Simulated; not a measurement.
Run report: Ga8SiAs8H2Cl2, geometry relaxation (part 3 of 3)

Ga8SiAs8H2Cl2 (slab, 21 atoms in the cell); DFT PBE+D3(BJ), scalar-relativistic, plane waves, PAW, no spin polarisation; cutoff 420 eV, 2×3×1 k-mesh, Gaussian smearing of 0.05 eV. The structure derives from an entry of the Crystallography Open Database. The input holds or restrains some coordinates. It belongs to a series of runs on one base structure; here: 1 SiH2Cl2 a cell, tilted, over a hollow Ga-Ga-As site.

Geometry of the input (Å; fractional positions):
```
8.0267  0.0000  0.0000
0.0000  5.6757  0.0000
0.0000  0.0000  26.8379
Ga 0.2500  0.5000  0.2981
Ga 0.7500  0.5000  0.2981
As 0.5000  0.2500  0.2981
As 0.0000  0.2500  0.2981
Ga 0.5000  0.0000  0.3729
Ga 0.0000  0.0000  0.3729
As 0.7500  0.7500  0.3729
As 0.2500  0.7500  0.3729
Ga 0.7500  0.5048  0.4523
Ga 0.2500  0.5048  0.4523
As 0.0000  0.2554  0.4482
As 0.5000  0.2554  0.4482
Ga 0.0000  -0.0616  0.5086
Ga 0.5000  -0.0616  0.5086
As 0.2500  0.7222  0.5326
As 0.7500  0.7222  0.5326
Cl 0.8395  0.6988  0.6301
Si 0.7213  0.3944  0.6564
Cl 0.8184  0.3049  0.7263
H  0.5414  0.4381  0.6609
H  0.7500  0.1996  0.6213
```

**Trajectory as extended XYZ (Å, eV, eV/Å), 10 of the 31 frames kept, from step=1 to step=31**
```
21
Lattice="8.0267 0.0000 0.0000 0.0000 5.6757 0.0000 0.0000 0.0000 26.8379" Properties=species:S:1:pos:R:3:forces:R:3 step=1 energy=-71947.07363
Ga    2.0067    2.8379    8.0000   -0.0049  -0.9309   1.2182
Ga    6.0200    2.8379    8.0000    0.0059  -0.8618   1.2329
As    4.0134    1.4189    8.0000    0.0013   0.1425  -1.3367
As    0.0000    1.4189    8.0000   -0.0022   0.1398  -1.3330
Ga    4.0134    0.0000   10.0067   -0.0006   0.3300   0.2533
Ga    0.0000    0.0000   10.0067   -0.0019   0.3260   0.2257
As    6.0200    4.2568   10.0067    0.0043   0.3888  -0.2147
As    2.0067    4.2568   10.0067   -0.0055   0.3930  -0.0851
Ga    6.0200    2.8654   12.1386   -0.0621   0.1115  -0.1108
Ga    2.0067    2.8654   12.1386    0.0272   0.0070  -0.0487
As    0.0000    1.4499   12.0289   -0.0324  -0.0281   0.0323
As    4.0134    1.4499   12.0289    0.0015   0.0080   0.0350
Ga    0.0000   -0.3498   13.6491    0.0760   0.0439  -0.0845
Ga    4.0134   -0.3498   13.6491   -0.0283  -0.0018  -0.1576
As    2.0067    4.0988   14.2935   -0.0147  -0.0084   0.0927
As    6.0200    4.0988   14.2935   -0.4087  -0.0091  -1.3192
Cl    6.7386    3.9663   16.9101    0.2107  -0.5059   1.7984
Si    5.7896    2.2384   17.6157    0.4724   0.1925   0.5682
Cl    6.5693    1.7305   19.4914   -0.2676   0.1574  -0.6759
H     4.3453    2.4867   17.7361   -0.1950   0.2030   0.0977
H     6.0200    1.1331   16.6735    0.2242  -0.0980  -0.1873
21
Lattice="8.0267 0.0000 0.0000 0.0000 5.6757 0.0000 0.0000 0.0000 26.8379" Properties=species:S:1:pos:R:3:forces:R:3 step=4 energy=-71947.61463
Ga    2.0067    2.8379    8.0000   -0.0034  -0.9380   1.2513
Ga    6.0200    2.8379    8.0000   -0.0016  -0.8975   1.2361
As    4.0134    1.4189    8.0000    0.0049   0.1425  -1.3843
As    0.0000    1.4189    8.0000   -0.0126   0.1423  -1.3710
Ga    4.0134    0.0000   10.0067   -0.0510   0.3306   0.2412
Ga    0.0000    0.0000   10.0067    0.0376   0.3421   0.2627
As    6.0200    4.2568   10.0067   -0.0090   0.4612  -0.3296
As    2.0067    4.2568   10.0067   -0.0225   0.4235  -0.1684
Ga    6.0007    2.8358   12.0755   -0.0069  -0.0481  -0.0356
Ga    1.9831    2.8828   12.1367   -0.0088   0.0230   0.0547
As   -0.0064    1.4472   12.0255   -0.0393  -0.0189  -0.0169
As    3.9763    1.4578   12.0116    0.0330  -0.0005  -0.0148
Ga   -0.0313   -0.3601   13.6341   -0.0173  -0.0007   0.0007
Ga    3.9636   -0.3528   13.6014   -0.0219   0.0016   0.0127
As    1.9746    4.1100   14.3120   -0.0017  -0.0341  -0.0318
As    5.9650    4.0775   14.1746    0.0307   0.0464   0.1825
Cl    6.9373    4.0061   17.4517    0.0320  -0.0701   0.1437
Si    5.8743    2.2696   17.7700   -0.0132  -0.1238   0.0277
Cl    6.4649    1.4912   19.5853   -0.0927   0.0260  -0.1711
H     4.4183    2.5826   17.8207    0.1164   0.0364   0.0141
H     6.1761    1.2767   16.6944    0.0468   0.1557   0.0949
21
Lattice="8.0267 0.0000 0.0000 0.0000 5.6757 0.0000 0.0000 0.0000 26.8379" Properties=species:S:1:pos:R:3:forces:R:3 step=8 energy=-71947.72142
Ga    2.0067    2.8379    8.0000   -0.0029  -0.9260   1.2387
Ga    6.0200    2.8379    8.0000   -0.0024  -0.9262   1.2369
As    4.0134    1.4189    8.0000   -0.0020   0.1583  -1.3724
As    0.0000    1.4189    8.0000   -0.0036   0.1568  -1.3664
Ga    4.0134    0.0000   10.0067   -0.0060   0.3557   0.2754
Ga    0.0000    0.0000   10.0067   -0.0036   0.3603   0.2853
As    6.0200    4.2568   10.0067   -0.0100   0.3988  -0.1054
As    2.0067    4.2568   10.0067   -0.0147   0.3984  -0.0970
Ga    5.9993    2.8702   12.1487    0.0135   0.0020  -0.0048
Ga    1.9870    2.8681   12.1501   -0.0040   0.0036  -0.0307
As   -0.0197    1.4495   12.0323    0.0065   0.0068   0.0057
As    3.9944    1.4534   12.0268   -0.0033   0.0017   0.0042
Ga   -0.0150   -0.3451   13.6625   -0.0141   0.0009   0.0180
Ga    3.9798   -0.3447   13.6475    0.0072  -0.0057   0.0023
As    1.9853    4.0944   14.3089    0.0012   0.0185   0.0155
As    5.9914    4.1169   14.2960    0.0067  -0.0172  -0.0088
Cl    7.5774    3.8817   17.7470   -0.1478  -0.2143  -0.0247
Si    6.2163    2.3182   17.6743    0.0454   0.1742   0.1161
Cl    6.2745    1.2932   19.4638   -0.0235   0.1063  -0.1913
H     4.8428    2.8731   17.4917    0.1552  -0.0397   0.0028
H     6.6197    1.3962   16.5820    0.0012  -0.0134   0.0011
21
Lattice="8.0267 0.0000 0.0000 0.0000 5.6757 0.0000 0.0000 0.0000 26.8379" Properties=species:S:1:pos:R:3:forces:R:3 step=11 energy=-71947.75623
Ga    2.0067    2.8379    8.0000    0.0004  -0.9275   1.2401
Ga    6.0200    2.8379    8.0000    0.0000  -0.9228   1.2337
As    4.0134    1.4189    8.0000    0.0031   0.1564  -1.3755
As    0.0000    1.4189    8.0000   -0.0030   0.1544  -1.3661
Ga    4.0134    0.0000   10.0067   -0.0101   0.3558   0.2720
Ga    0.0000    0.0000   10.0067    0.0102   0.3579   0.2832
As    6.0200    4.2568   10.0067    0.0035   0.4257  -0.1498
As    2.0067    4.2568   10.0067   -0.0012   0.4243  -0.1274
Ga    6.0233    2.8654   12.1318    0.0055  -0.0062   0.0032
Ga    2.0075    2.8795   12.1470   -0.0029   0.0045  -0.0016
As    0.0066    1.4549   12.0284   -0.0070   0.0010   0.0107
As    4.0111    1.4600   12.0220    0.0052   0.0016   0.0071
Ga    0.0113   -0.3323   13.6640    0.0128   0.0048  -0.0120
Ga    4.0012   -0.3384   13.6386   -0.0102   0.0015  -0.0015
As    2.0106    4.1052   14.3094    0.0010  -0.0010   0.0053
As    6.0176    4.1253   14.2627    0.0143   0.0073   0.0012
Cl    7.9243    3.7020   17.5441   -0.0635   0.0121  -0.1330
Si    6.3743    2.3680   17.2749    0.0773   0.0409   0.1131
Cl    6.2300    1.2822   19.0123   -0.0855  -0.0969   0.0131
H     5.0964    3.0954   17.0627    0.0603  -0.0322   0.0165
H     6.7177    1.4228   16.1787   -0.0101   0.0386  -0.0321
21
Lattice="8.0267 0.0000 0.0000 0.0000 5.6757 0.0000 0.0000 0.0000 26.8379" Properties=species:S:1:pos:R:3:forces:R:3 step=14 energy=-71947.78063
Ga    2.0067    2.8379    8.0000    0.0005  -0.9298   1.2368
Ga    6.0200    2.8379    8.0000    0.0010  -0.9190   1.2338
As    4.0134    1.4189    8.0000    0.0038   0.1562  -1.3765
As    0.0000    1.4189    8.0000   -0.0028   0.1546  -1.3645
Ga    4.0134    0.0000   10.0067   -0.0066   0.3670   0.2839
Ga    0.0000    0.0000   10.0067    0.0087   0.3633   0.2874
As    6.0200    4.2568   10.0067    0.0085   0.4260  -0.1454
As    2.0067    4.2568   10.0067   -0.0008   0.4392  -0.1330
Ga    6.0291    2.8687   12.1360   -0.0064  -0.0066  -0.0113
Ga    2.0088    2.8842   12.1453    0.0070  -0.0057   0.0048
As    0.0105    1.4576   12.0294   -0.0072  -0.0026  -0.0033
As    4.0144    1.4671   12.0213    0.0044  -0.0010  -0.0112
Ga    0.0222   -0.3274   13.6646    0.0035   0.0019  -0.0158
Ga    4.0068   -0.3328   13.6315   -0.0058  -0.0014   0.0016
As    2.0200    4.1091   14.3080    0.0050   0.0024   0.0018
As    6.0241    4.1355   14.2583   -0.0045  -0.0172   0.0230
Cl    7.9861    3.3595   17.3933   -0.0182  -0.0320   0.0145
Si    6.3577    2.1232   17.1508    0.0156  -0.0051  -0.0477
Cl    6.2048    0.8788   18.7841   -0.0081   0.0142  -0.0656
H     5.1218    2.9419   17.0648    0.0337  -0.0465   0.0183
H     6.5929    1.2723   15.9466   -0.0315   0.0422   0.0682
21
Lattice="8.0267 0.0000 0.0000 0.0000 5.6757 0.0000 0.0000 0.0000 26.8379" Properties=species:S:1:pos:R:3:forces:R:3 step=18 energy=-71947.80764
Ga    2.0067    2.8379    8.0000   -0.0001  -0.9264   1.2418
Ga    6.0200    2.8379    8.0000    0.0012  -0.9186   1.2356
As    4.0134    1.4189    8.0000    0.0056   0.1527  -1.3745
As    0.0000    1.4189    8.0000   -0.0048   0.1511  -1.3662
Ga    4.0134    0.0000   10.0067   -0.0105   0.3488   0.2693
Ga    0.0000    0.0000   10.0067    0.0122   0.3515   0.2802
As    6.0200    4.2568   10.0067    0.0070   0.4198  -0.1444
As    2.0067    4.2568   10.0067   -0.0004   0.4231  -0.1259
Ga    6.0262    2.8614   12.1312    0.0029  -0.0007  -0.0006
Ga    2.0094    2.8776   12.1458   -0.0008   0.0006  -0.0014
As    0.0085    1.4530   12.0284    0.0001   0.0021   0.0022
As    4.0140    1.4598   12.0210    0.0002   0.0049   0.0036
Ga    0.0203   -0.3397   13.6554   -0.0003   0.0014  -0.0077
Ga    4.0083   -0.3417   13.6310   -0.0009   0.0005   0.0009
As    2.0197    4.1049   14.3074    0.0029  -0.0031   0.0060
As    6.0240    4.1207   14.2565    0.0022  -0.0007   0.0036
Cl    8.0718    2.7900   17.2784   -0.0871  -0.0422  -0.0353
Si    6.2733    1.8498   16.9220   -0.0203  -0.0116  -0.0289
Cl    6.0438    0.3133   18.2869   -0.0223   0.0998  -0.1104
H     5.1468    2.8143   17.0899    0.1407  -0.1310  -0.0056
H     6.3367    1.2189   15.5656   -0.0263   0.0800   0.1597
21
Lattice="8.0267 0.0000 0.0000 0.0000 5.6757 0.0000 0.0000 0.0000 26.8379" Properties=species:S:1:pos:R:3:forces:R:3 step=21 energy=-71947.82891
Ga    2.0067    2.8379    8.0000    0.0003  -0.9280   1.2415
Ga    6.0200    2.8379    8.0000    0.0036  -0.9186   1.2342
As    4.0134    1.4189    8.0000    0.0084   0.1519  -1.3731
As    0.0000    1.4189    8.0000   -0.0039   0.1528  -1.3696
Ga    4.0134    0.0000   10.0067   -0.0079   0.3532   0.2761
Ga    0.0000    0.0000   10.0067    0.0163   0.3539   0.2791
As    6.0200    4.2568   10.0067    0.0132   0.4257  -0.1438
As    2.0067    4.2568   10.0067    0.0064   0.4296  -0.1214
Ga    6.0362    2.8635   12.1315    0.0028  -0.0001   0.0065
Ga    2.0191    2.8803   12.1471    0.0037  -0.0024   0.0009
As    0.0184    1.4566   12.0259   -0.0002  -0.0061   0.0006
As    4.0233    1.4630   12.0209   -0.0015  -0.0024   0.0007
Ga    0.0370   -0.3377   13.6486    0.0123   0.0046   0.0157
Ga    4.0204   -0.3381   13.6313    0.0040  -0.0013  -0.0060
As    2.0334    4.1069   14.3096   -0.0056   0.0045  -0.0023
As    6.0396    4.1281   14.2531   -0.0020  -0.0077  -0.0140
Cl    8.0415    2.3755   17.0292   -0.2215  -0.0694  -0.0562
Si    6.0873    1.7414   16.7655    0.0512   0.0626  -0.0494
Cl    5.7703    0.0851   17.9676   -0.0172   0.1446  -0.0679
H     5.1308    2.8255   17.1550    0.1824  -0.2235  -0.0559
H     5.9515    1.2640   15.3532   -0.0435   0.0769   0.2050
21
Lattice="8.0267 0.0000 0.0000 0.0000 5.6757 0.0000 0.0000 0.0000 26.8379" Properties=species:S:1:pos:R:3:forces:R:3 step=24 energy=-71947.90402
Ga    2.0067    2.8379    8.0000    0.0027  -0.9311   1.2415
Ga    6.0200    2.8379    8.0000    0.0044  -0.9196   1.2327
As    4.0134    1.4189    8.0000    0.0100   0.1487  -1.3751
As    0.0000    1.4189    8.0000   -0.0017   0.1535  -1.3660
Ga    4.0134    0.0000   10.0067   -0.0081   0.3569   0.2740
Ga    0.0000    0.0000   10.0067    0.0234   0.3558   0.2835
As    6.0200    4.2568   10.0067    0.0233   0.4256  -0.1394
As    2.0067    4.2568   10.0067    0.0110   0.4264  -0.1076
Ga    6.0506    2.8599   12.1289    0.0060   0.0015  -0.0089
Ga    2.0273    2.8817   12.1501   -0.0044   0.0046   0.0023
As    0.0303    1.4508   12.0297   -0.0020   0.0022  -0.0088
As    4.0325    1.4659   12.0188    0.0012   0.0002  -0.0006
Ga    0.0541   -0.3257   13.6732   -0.0035   0.0120   0.0218
Ga    4.0364   -0.3346   13.6286    0.0013   0.0050   0.0049
As    2.0505    4.1120   14.3129    0.0039  -0.0072   0.0066
As    6.0520    4.1264   14.2461   -0.0054  -0.0021   0.0064
Cl    7.9403    2.0113   16.5984   -0.2025  -0.1054  -0.0761
Si    5.8883    1.6938   16.6579    0.0605   0.1799  -0.1000
Cl    5.5379    0.1162   17.9334   -0.0343  -0.0444   0.0169
H     5.1904    2.8925   17.1986    0.1077  -0.1132  -0.0666
H     5.4329    1.2729   15.2959    0.0091   0.0510   0.1614
21
Lattice="8.0267 0.0000 0.0000 0.0000 5.6757 0.0000 0.0000 0.0000 26.8379" Properties=species:S:1:pos:R:3:forces:R:3 step=28 energy=-71948.01256
Ga    2.0067    2.8379    8.0000   -0.0067  -0.9386   1.2429
Ga    6.0200    2.8379    8.0000    0.0116  -0.9298   1.2315
As    4.0134    1.4189    8.0000    0.0076   0.1486  -1.3700
As    0.0000    1.4189    8.0000   -0.0041   0.1543  -1.3764
Ga    4.0134    0.0000   10.0067   -0.0206   0.3640   0.2848
Ga    0.0000    0.0000   10.0067    0.0295   0.3652   0.2830
As    6.0200    4.2568   10.0067    0.0160   0.4319  -0.1392
As    2.0067    4.2568   10.0067    0.0014   0.4182  -0.0853
Ga    6.0440    2.8547   12.1217   -0.0184  -0.0011  -0.0031
Ga    2.0124    2.8857   12.1572    0.0065  -0.0010   0.0010
As    0.0215    1.4439   12.0273   -0.0057  -0.0068  -0.0116
As    4.0198    1.4647   12.0219    0.0043  -0.0106  -0.0100
Ga    0.0283   -0.2951   13.7224   -0.0187   0.0017   0.0116
Ga    4.0148   -0.3298   13.6421   -0.0131  -0.0064  -0.0070
As    2.0306    4.1135   14.3246   -0.0042  -0.0061   0.0007
As    6.0286    4.1189   14.2404    0.0140  -0.0051  -0.0300
Cl    7.8178    1.4469   16.0782   -0.0686   0.0608  -0.0189
Si    5.7789    1.6674   16.5070    0.1614   0.0667  -0.0032
Cl    5.3500    0.1622   17.8560   -0.0910   0.0536  -0.0188
H     5.5692    2.9836   17.1664    0.0093  -0.1730  -0.0614
H     4.9970    1.4057   15.2646   -0.0100   0.0136   0.0800
21
Lattice="8.0267 0.0000 0.0000 0.0000 5.6757 0.0000 0.0000 0.0000 26.8379" Properties=species:S:1:pos:R:3:forces:R:3 step=31 energy=-71948.01923
Ga    2.0067    2.8379    8.0000   -0.0079  -0.9392   1.2446
Ga    6.0200    2.8379    8.0000    0.0101  -0.9283   1.2296
As    4.0134    1.4189    8.0000    0.0074   0.1483  -1.3709
As    0.0000    1.4189    8.0000   -0.0066   0.1535  -1.3796
Ga    4.0134    0.0000   10.0067   -0.0281   0.3504   0.2639
Ga    0.0000    0.0000   10.0067    0.0325   0.3534   0.2659
As    6.0200    4.2568   10.0067    0.0077   0.4419  -0.1666
As    2.0067    4.2568   10.0067   -0.0030   0.4211  -0.0900
Ga    6.0321    2.8516   12.1128   -0.0051   0.0042   0.0100
Ga    2.0044    2.8858   12.1564   -0.0011   0.0007  -0.0104
As    0.0126    1.4456   12.0211    0.0065   0.0062   0.0085
As    4.0094    1.4627   12.0181   -0.0042   0.0064   0.0062
Ga    0.0182   -0.2910   13.7168   -0.0190  -0.0042  -0.0060
Ga    3.9977   -0.3293   13.6393    0.0049  -0.0063  -0.0026
As    2.0163    4.1133   14.3243    0.0022  -0.0030   0.0039
As    6.0179    4.1242   14.2239    0.0071  -0.0095   0.0022
Cl    7.7997    1.4497   16.0549   -0.0337  -0.0071   0.0082
Si    5.7684    1.6921   16.4829   -0.0013   0.0301   0.0267
Cl    5.2503    0.2203   17.8391    0.0087   0.0037  -0.0394
H     5.5900    2.9989   17.1515    0.0016  -0.0222  -0.0264
H     4.9644    1.4482   15.2536    0.0214  -0.0001   0.0222
```

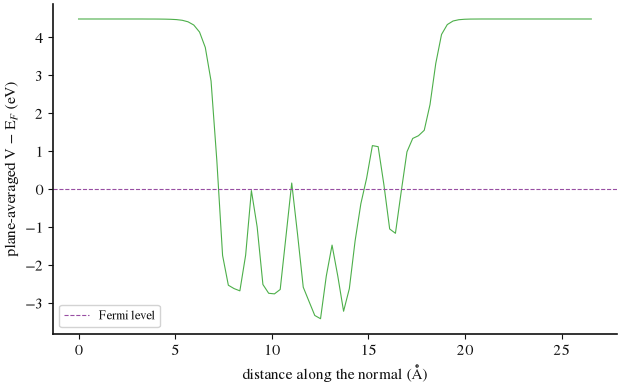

Plane average of the electrostatic potential energy of an electron across the cell, from the Fermi level. The vacuum level lies 4.48 eV above the Fermi level.

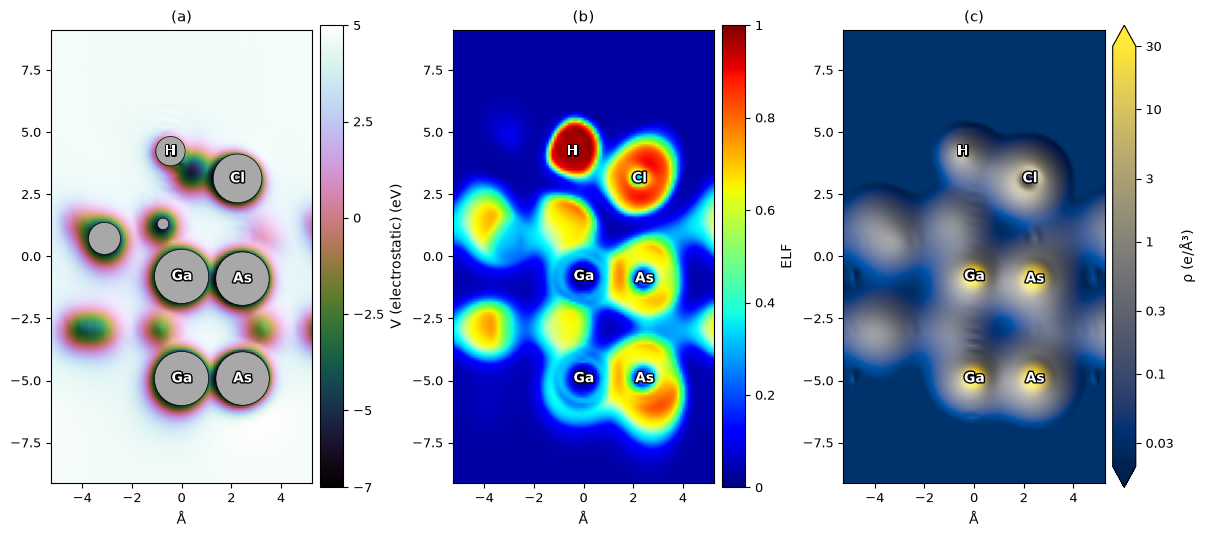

(a) electrostatic potential (local pseudopotential plus Hartree) felt by an electron; (b) electron localisation function; (c) valence pseudo-density on the (110) plane of the calculation cell, a cut from vacuum to vacuum. Grey discs, where drawn, cover atomic cores. The section cuts through Ga, As, Cl and H sites. Ga–As (2.46 Å): ρ is about 0.48 e/Å³ halfway; the ELF is about 0.70 at the midpoint. The density dies away to nearly zero in the vacuum. The strong features right at Ga lie inside the PAW spheres (semicore, d or f shells) and say nothing about bonding. In a PAW calculation such maps are meaningful between the atoms, not at the nuclei.

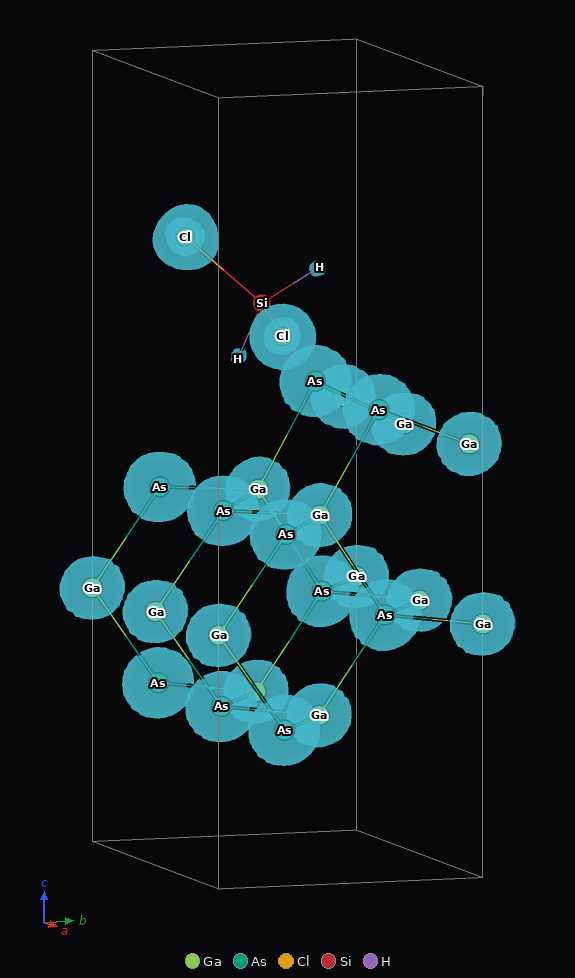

Isosurface of the valence charge density (pseudo) at 1.5 e/Å³ (cyan), seen slightly off an axis. Sticks mark near contacts. At this value the density breaks into separate islands; it holds about 60 % of the electrons treated as valence (semicore included). It is pinched off along the Si–H (1.48 Å), Si–Cl (2.07 Å), Ga–As (2.42 Å) and Ga–As (2.46 Å) contacts. On the grid the lowest density along these lines, outside the cores, is 0.72 e/Å³ (Si–H, 1.48 Å), 0.6 e/Å³ (Si–Cl, 2.07 Å), 0.5 e/Å³ (Ga–As, 2.42 Å) and 0.46 e/Å³ (Ga–As, 2.46 Å).

**Key numbers**

| quantity | value |
| --- | --- |
| outcome | converged under the restraints of the input |
| electrons treated | 244 |
| free energy | −71948.0192 eV |
| vacuum level above the Fermi level, top face | 4.48 eV |
| vacuum level above the Fermi level, bottom face | 4.48 eV |
| Fermi energy | −0.088 eV |
| gap on the k-point mesh | 0.65 eV |
| final volume | 1222.67 Å³ |
| work function (upper face) | 4.48 eV |
| largest force (length of the vector) at the end, held atoms and coordinates included | 1.559 eV/Å |
| wall time | 13 min (CPU time 40 min) |
| peak memory | 3 GiB |

**Notes**

The program warns: the exchange-correlation potential is rough where the density is thin.

Hardware used: 4 threads of Intel Xeon Platinum 8259CL (Skylake/Cascade Lake). The host was shared, and the program was a development build.
